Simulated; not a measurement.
**Run report: MnF$_{2}$, single-point calculation**

MnF$_{2}$ (P4₂/mnm, 12 atoms in the cell), computed with DFT, PBE, PAW, plane waves, scalar-relativistic, no spin polarisation.

The structure derives from an entry of the Crystallography Open Database. It belongs to a series of runs on one base structure; here: no spin polarisation. Figures and captions count atoms from 1; the log counts them from 0 in places.

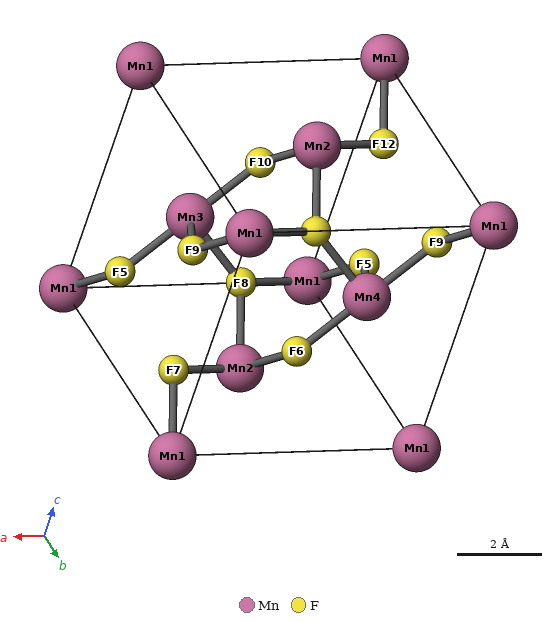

The structure as given in the input (ball-and-stick view of the reduced cell, seen at an oblique angle; atoms are numbered from 1 in the order of the input).

### Key numbers

- outcome: converged
- space group (tolerance 0.01 Å): P4₂/mnm (136)
- electrons treated: 116
- free energy: −22056.6797 eV
- Fermi energy: 7.216 eV
- pressure: −15.21 GPa
- largest force (length of the vector): 0.048 eV/Å
- hardware: 4 threads of Arm Neoverse V1, 24 GiB of memory available, shared host
- wall time: 1.8 s (CPU time 6.6 s)
- peak memory: 0.58 GiB

### Remarks

The run has no spin polarisation, so a magnetic state may lie lower. The cell is under a tension of 15.2 GPa at this level, so it is not at its volume of zero pressure.

### Input file
```yaml
crystal:
  lattice:
    - [0.0, 4.8734, 3.3099]
    - [4.8734, 0.0, 3.3099]
    - [4.8734, 4.8734, 0.0]
  atoms:
    - { symbol: Mn, position: [0.0, 0.0, 0.0] }
    - { symbol: Mn, position: [0.5, 0.5, 0.5] }
    - { symbol: Mn, position: [0.25, 0.25, 0.25] }
    - { symbol: Mn, position: [0.75, 0.75, 0.75] }
    - { symbol: F, position: [0.0, 0.0, 0.305] }
    - { symbol: F, position: [0.5, 0.5, 0.805] }
    - { symbol: F, position: [0.055, 0.445, 0.75] }
    - { symbol: F, position: [0.555, 0.945, 0.25] }
    - { symbol: F, position: [0.0, 0.0, 0.695] }
    - { symbol: F, position: [0.5, 0.5, 0.195] }
    - { symbol: F, position: [0.445, 0.055, 0.75] }
    - { symbol: F, position: [0.945, 0.555, 0.25] }
hamiltonian:
  xc: pbe
  pseudopotentials: { kind: paw }
basis:
  ecutwfc: 420
kpoints:
  mp_grid: { grid: [3, 3, 3] }
scf:
  occupations: { method: fermi_dirac, width: 0.1 }
  lower_state_search: "off"
output:
  forces: true
  stress: true
  write_density: true
  write_potential: true
  elf: true
  volumetric_format: npy
```

Run as:
```bash
dft run input.yaml --threads 4 --pin off --max-ram 9216MiB --backend cpu --events-out ev --progress --plain --runs-dir out
```

### Log
```
Engine: dft, aarch64-unknown-linux-gnu
Pseudopotentials: kind: paw
Pseudopotential: Mn, paw, valence charge 15, recommended cutoff 420 eV (normal), Mn.paw
Pseudopotential: F, paw, valence charge 7, recommended cutoff 420 eV (normal), F.paw
Functional definition: PBE
  parameter kappa = 0.804
  parameter beta = 0.06672455060314922
  exchange = pbe_x(kappa = kappa, mu = beta*pi^2/3)
  correlation = pbe_c(beta = beta)
Crystal: 12 atoms, lattice volume = 157.220 Å³
Basis set: ecut = 420 eV, 3031 PW (Γ), exchange–correlation on 80×80×96 points (8 copies of the dense FFT grid, shifted against one another)
Bands: 70, of which v1, the nominal top of the filled ones, is band 58 counted from 1 (57 counted from 0)
Symmetry: 32 space group operations
Space group: P42/mnm (ITA 136), of the structure as read, at distance tolerance 5.4e-5 Å
k-points: 6 of 27
Non-local potential: Mn, projectors of the file, l = 0: 3, l = 1: 2, l = 2: 3, l = 3: 1
Non-local potential: F, projectors of the file, l = 0: 2, l = 1: 2, l = 2: 1
PAW form: soft (Blöchl's): semilocal exchange-correlation on the pseudo side does not see the compensation charge
PAW one-centre angular grid: Mn, 590 points (default); XC on 64 Gauss nodes
PAW one-centre angular grid: F, 110 points (default); XC on 64 Gauss nodes
Initial density: superposition of atomic densities (neutral atoms: chi_scale 0, normalization atom), corrected by the library's trained network
Initial wavefunctions: pseudopotential atomic-orbital guess
Functional: x = pbe(κ = 0.804, μ = 0.2195149727645171), c = pbe(β = 0.06672455060314922)
SCF iter   1: F=—  HF=-22056.682394 eV  |F-HF|=—  |Δ(HF+E_count)|=         —  Δρ=7.07e-3  dr2=2.25e-2  ethr=1.77e-3  ⟨swp⟩=5.8  Hψ=1439  notcnv=0
preconditioner: auto → LDOS  [metal: Δε(μ)=0.021 eV  Ē_g=9.631 eV  σ=0.100 eV  W_gap=0.05  n_scr=46 (ndim 8)  ℏωp=27.1 eV  f_vac=0.158  D(μ)=25.40/eV (n_scr^D=412)  β→1.0]
SCF iter   2: F=—  HF=-22056.704905 eV  |F-HF|=—  |Δ(HF+E_count)|=   2.25e-2  Δρ=1.66e-2  dr2=1.12e-1  ethr=1.94e-5  ⟨swp⟩=2.0  Hψ=879  notcnv=0
SCF iter   3: F=—  HF=-22056.680694 eV  |F-HF|=—  |Δ(HF+E_count)|=   2.42e-2  Δρ=3.92e-3  dr2=8.23e-3  ethr=1.94e-5  ⟨swp⟩=3.0  Hψ=788  notcnv=0
SCF iter   4: F=—  HF=-22056.679401 eV  |F-HF|=—  |Δ(HF+E_count)|=   1.29e-3  Δρ=1.60e-3  dr2=2.04e-3  ethr=7.09e-6  ⟨swp⟩=1.0  Hψ=420  notcnv=0
SCF iter   5: F=—  HF=-22056.679094 eV  |F-HF|=—  |Δ(HF+E_count)|=   3.07e-4  Δρ=5.42e-4  dr2=4.09e-4  ethr=1.76e-6  ⟨swp⟩=1.0  Hψ=420  notcnv=0
SCF iter   6: F=—  HF=-22056.679043 eV  |F-HF|=—  |Δ(HF+E_count)|=   5.13e-5  Δρ=1.57e-4  dr2=3.63e-5  ethr=3.52e-7  ⟨swp⟩=2.0  Hψ=491  notcnv=0
SCF iter   7: F=—  HF=-22056.679654 eV  |F-HF|=—  |Δ(HF+E_count)|=   6.11e-4  Δρ=5.53e-5  dr2=3.26e-6  ethr=3.13e-8  ⟨swp⟩=2.2  Hψ=645  notcnv=0
SCF iter   8: F=-22056.679655 eV  HF=-22056.679655 eV  |F-HF|=7.70e-8  |Δ(HF+E_count)|=   1.02e-6  Δρ=8.67e-6  dr2=4.11e-8  ethr=8.62e-11  ⟨swp⟩=6.0  Hψ=2817  notcnv=0
SCF 1 converged in 8 iterations: F = -22056.679655 eV  dr2 = 4.11e-8
  greatest PAW one-centre occupation: 1.001 electrons in one spin orbital (limit 2), on the Mn atom at site 3 (counted from 0), in its partial waves of l = 1
```

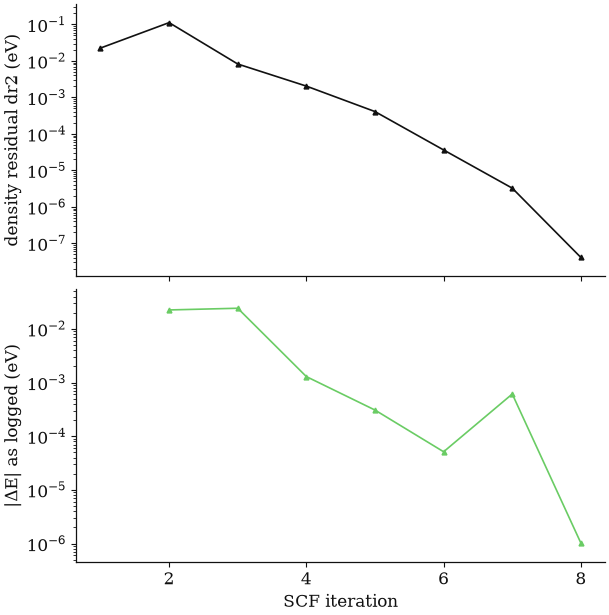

Convergence of the self-consistent field: density residual dr2 and size of the energy change against the SCF iteration. The residual comes down, with one marked jump up, by a factor of about 5, at step 2.

```
SCF converged after 8 iterations
Free energy (F): -22056.679655 eV
Harris-Foulkes:  -22056.679655 eV  (|F-HF|=7.70e-8)
Internal energy: -22055.829482 eV  (E = F + TS)
E sigma→0 (E₀):  -22056.254569 eV
Entropy (-TS):   -0.850173 eV (-70.848 meV/atom)
Fermi energy:    7.216456 eV
--- Per-component energies (eV) ---
  E_band       = -1652.669612
  E_kinetic    = 2845.129203
  E_local      = -14402.072229  (includes V_loc(G=0)·N_el)
  E_nonlocal   = 1584.972733
  E_hartree    = 5720.815494
  E_xc         = -1073.599111
  E_vxc        = -1373.700382  (∫ρ·V_xc dr)
  E_paw        = -6818.954504  (= ΣΔE_a)
  E_vpaw       = -1748.644586  (= ΣTr[D̂ρ^β])
  E_aug_tail   = 0.016313  (compensation charges beyond the density's cutoff)
  E_ewald      = -9912.137382
  E_smearing   = -0.850173  (= −TS)
  E_closure    = -0.000000  (closes the sum)
  Σ components = -22056.679655   (vs F -22056.679655, Δ=0.00e0)
--- Forces (eV/Å), atoms counted from 1 ---
  atom   1  Mn     0.00000000    -0.00000000     0.00000000
  atom   2  Mn     0.00000000    -0.00000000     0.00000000
  atom   3  Mn    -0.00000000     0.00000000    -0.00000000
  atom   4  Mn    -0.00000000     0.00000000    -0.00000000
  atom   5  F      0.03360433     0.03360433    -0.00000000
  atom   6  F      0.03360433     0.03360433    -0.00000000
  atom   7  F     -0.03360433     0.03360433    -0.00000000
  atom   8  F     -0.03360433     0.03360433    -0.00000000
  atom   9  F     -0.03360433    -0.03360433     0.00000000
  atom  10  F     -0.03360433    -0.03360433     0.00000000
  atom  11  F      0.03360433    -0.03360433     0.00000000
  atom  12  F      0.03360433    -0.03360433    -0.00000000
  max |Σ_I F_I| component: 6.94e-18 eV/Å
--- Stress (GPa, compression-positive) ---
      -13.557056       0.000000      -0.000000
        0.000000     -13.557056       0.000000
       -0.000000       0.000000     -18.515495
  P = ⅓ Tr σ = -15.2099 GPa (-152.099 kbar)
--- Band table (eV; the first three rows and the last of 6) ---
  k-point 0: bands = ["-71.9470", "-71.9465", "-71.9456", "-71.9456", "-40.7842", "-40.7842", "-40.7826", "-40.7826", "-40.7621", "-40.7621", "-40.7390", "-40.7368", "-40.6871", "-40.6871", "-40.6831", "-40.6831", "-17.7988", "-17.4069", "-17.4069", "-17.3147", "-17.2985", "-17.2985", "-17.2594", "-17.2594", "-1.1208", "-0.6619", "-0.6619", "-0.1397", "-0.0006", "-0.0006", "0.3798", "0.6372", "0.6372", "0.6499", "0.6499", "0.7729", "0.8090", "0.8090", "0.9309", "0.9309", "1.6418", "1.8893", "1.8893", "1.9539", "1.9539", "2.0660", "2.0660", "2.3737", "6.6824", "6.7487", "6.8789", "6.9069", "6.9069", "6.9187", "6.9187", "7.0249", "7.0249", "7.1025", "7.1025", "7.4168", "7.4552", "7.8399", "7.8399", "8.1305", "8.1305", "8.3742", "8.3742", "8.8017", "8.8508", "14.1736"]
  k-point 1: bands = ["-71.9467", "-71.9463", "-71.9460", "-71.9459", "-40.7838", "-40.7837", "-40.7832", "-40.7830", "-40.7561", "-40.7557", "-40.7446", "-40.7432", "-40.6862", "-40.6861", "-40.6841", "-40.6841", "-17.6853", "-17.4776", "-17.4064", "-17.3661", "-17.2979", "-17.2894", "-17.2699", "-17.2612", "-0.8163", "-0.5800", "-0.3757", "-0.1048", "0.0754", "0.1163", "0.3470", "0.5176", "0.5303", "0.5877", "0.6829", "0.7995", "0.8752", "0.9197", "1.0470", "1.0616", "1.1124", "1.5260", "1.7926", "1.7936", "1.8400", "1.9022", "2.0016", "2.2122", "6.7983", "6.8076", "6.8354", "6.9137", "6.9554", "6.9824", "6.9963", "6.9979", "7.0159", "7.0719", "7.1730", "7.3188", "7.6567", "7.6802", "7.9515", "8.0602", "8.0773", "8.2143", "8.4092", "8.6110", "10.0990", "12.6851"]
  k-point 2: bands = ["-71.9469", "-71.9467", "-71.9456", "-71.9456", "-40.7841", "-40.7841", "-40.7830", "-40.7830", "-40.7616", "-40.7616", "-40.7385", "-40.7374", "-40.6873", "-40.6873", "-40.6831", "-40.6831", "-17.6851", "-17.4477", "-17.3892", "-17.3892", "-17.3185", "-17.3185", "-17.2559", "-17.2515", "-0.7615", "-0.4173", "-0.4173", "-0.2228", "0.0679", "0.0679", "0.5581", "0.6019", "0.6247", "0.6770", "0.6770", "0.7198", "0.7365", "0.7365", "0.9022", "1.0187", "1.4284", "1.4509", "1.6617", "1.6617", "1.9127", "1.9127", "1.9872", "2.1970", "6.7399", "6.7399", "6.8101", "6.8145", "6.9843", "6.9932", "7.0142", "7.0866", "7.0866", "7.1957", "7.1957", "7.3002", "7.5964", "7.5964", "7.7243", "8.2941", "8.3019", "8.4488", "8.4650", "8.4650", "9.9889", "12.3371"]
  k-point 5: bands = ["-71.9469", "-71.9467", "-71.9456", "-71.9456", "-40.7842", "-40.7841", "-40.7830", "-40.7825", "-40.7621", "-40.7616", "-40.7382", "-40.7376", "-40.6873", "-40.6871", "-40.6831", "-40.6831", "-17.6126", "-17.4850", "-17.4275", "-17.4061", "-17.3027", "-17.2804", "-17.2802", "-17.2648", "-0.7347", "-0.4521", "-0.3652", "-0.0649", "0.0077", "0.0691", "0.3749", "0.6019", "0.6220", "0.6673", "0.7786", "0.7816", "0.7862", "0.9114", "1.1205", "1.2557", "1.3265", "1.4750", "1.5853", "1.6261", "1.6604", "1.7657", "1.8216", "2.0147", "6.7075", "6.7884", "6.8005", "6.9142", "6.9573", "6.9858", "6.9926", "7.0760", "7.0924", "7.1221", "7.2209", "7.2363", "7.5837", "7.7569", "7.8680", "8.0753", "8.1396", "8.2967", "8.3714", "8.4258", "11.0288", "12.9793"]
```

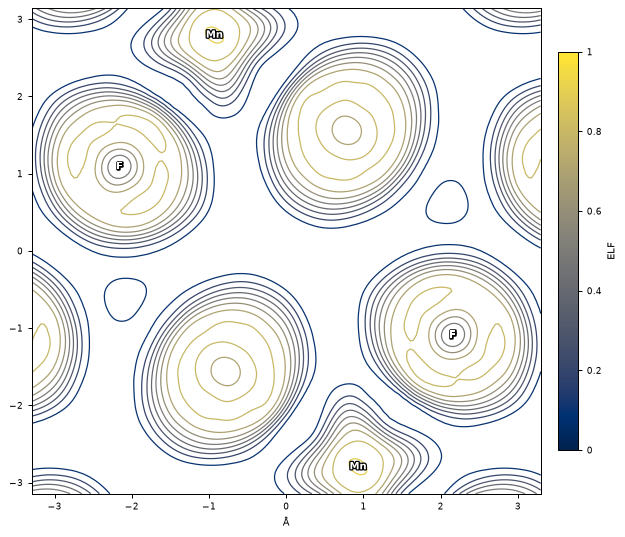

Electron localisation function on the (010) plane of the calculation cell. The section cuts through Mn and F sites. Mn–F (2.10 Å): the ELF is about 0.05 at the midpoint (no shared pair; the contact is polar). The strong features right at Mn lie inside the PAW spheres (semicore, d or f shells) and say nothing about bonding. In a PAW calculation such maps are meaningful between the atoms, not at the nuclei.

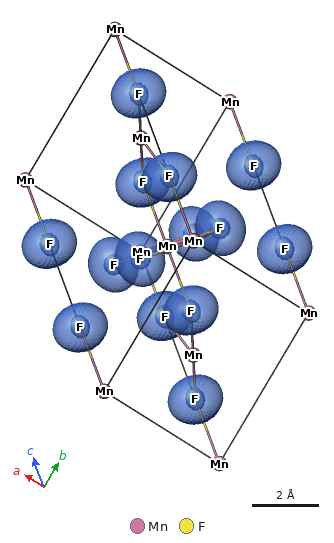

Isosurface of the ELF at 0.7 (blue), seen at an oblique angle. Only the valence region is drawn (cores and ρ < 0.01 e/Å³ removed). Sticks mark near contacts. The outline is the calculation cell. Values along some short contacts: Mn–F (2.10 Å): the ELF is about 0.10 at the midpoint (no shared pair; the contact is polar).
